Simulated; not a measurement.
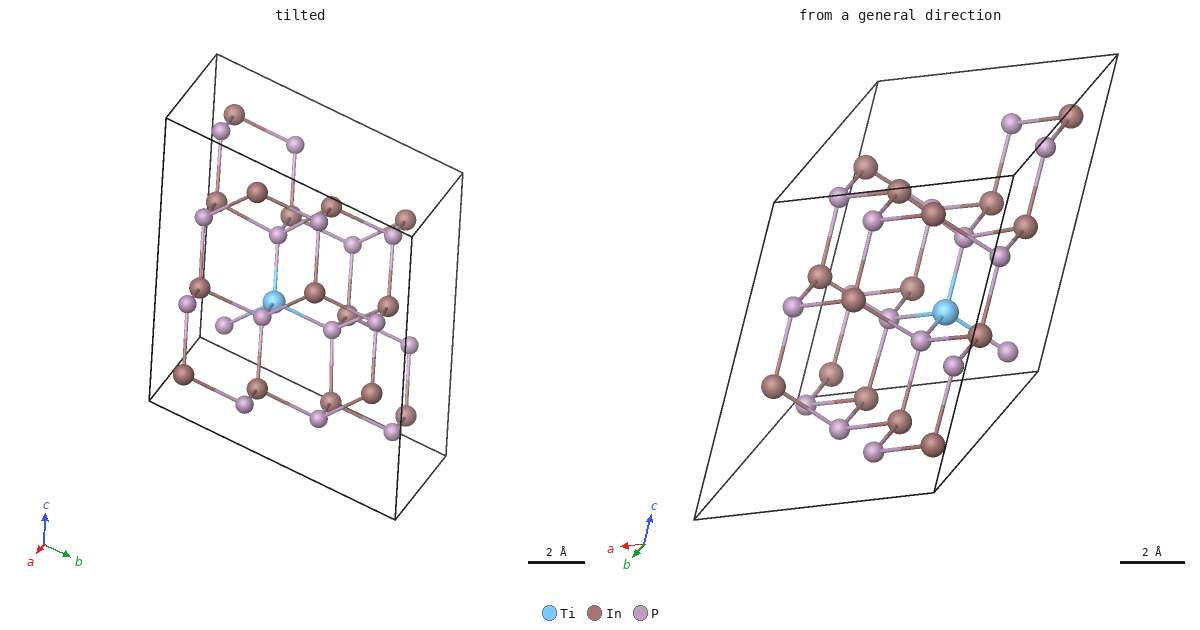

Shown here is a ball-and-stick view of the crystal, taken slightly off an axis and from a general direction. The outline marks the supercell. The host is InP, in a cell of 32 sites, and the cell carries a charge of +1.

### What defect is present?

Titanium on an indium site (a substitutional impurity). It is bonded to four P in a tetrahedral arrangement at about 2.4 Å.

Computational set-up: DFT PBE, scalar-relativistic, plane waves, PAW, a 420 eV plane-wave basis, 2×2×2 k-mesh, Gaussian smearing of 0.02 eV, collinear spins.

### Is there a net spin in the supercell?

No net moment.

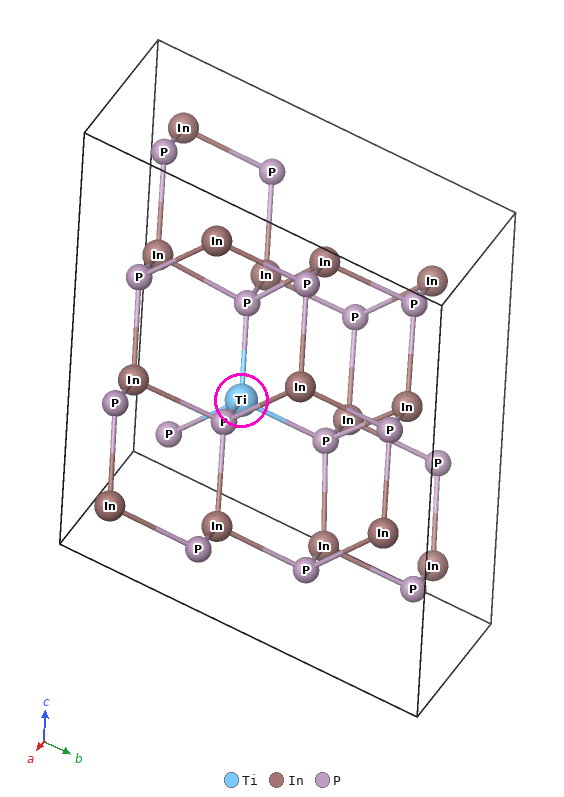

The same cell with a ring at the defect's site.

The atoms were relaxed in the host's cell with the program, DFT PBE, scalar-relativistic, plane waves, PAW.

Timing: the PBE relaxation behind this (32 atoms in its input) took 4.5 min of wall time on 4 threads of Arm Neoverse V1, with a peak memory of 3.3 GiB. The machine was shared, and the program was a development build.
